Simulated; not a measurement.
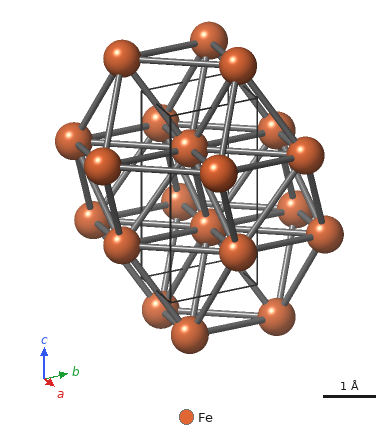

Drawn in the ball-and-stick manner and seen slightly off an axis. The frame is the conventional unit cell; atoms at its boundary are shown with their periodic copies. Neighbours across the faces are drawn wherever a bond reaches them. Cell: a = 2.356 Å, b = 2.356 Å, c = 3.735 Å, α = 90.00°, β = 90.00°, γ = 120.00°.

- The element is iron.
- The structure has P6_3/mmc (No. 194) symmetry and a primitive hexagonal lattice.
- Prototype: hexagonal close-packed (Mg type).
- The cell holds two atoms.
- Around each Fe lie twelve Fe in an anticuboctahedral arrangement at about 2.3 Å.
- The bonds build a three-dimensional framework.

It derives from a structure listed in the Materials Project. It was relaxed at fixed volume with the program, DFT PBE, scalar-relativistic, plane waves, PAW.

At this level of theory the cell isn't at rest (compressed, at 50 GPa), so its distances can differ from those at equilibrium, the more so the softer the solid.

Cost: the PBE fixed-volume relaxation behind this (2 atoms in its input) took 50 s of wall time on one thread of Arm Neoverse N1. The host was shared, so the time is rough. The program was a development build.
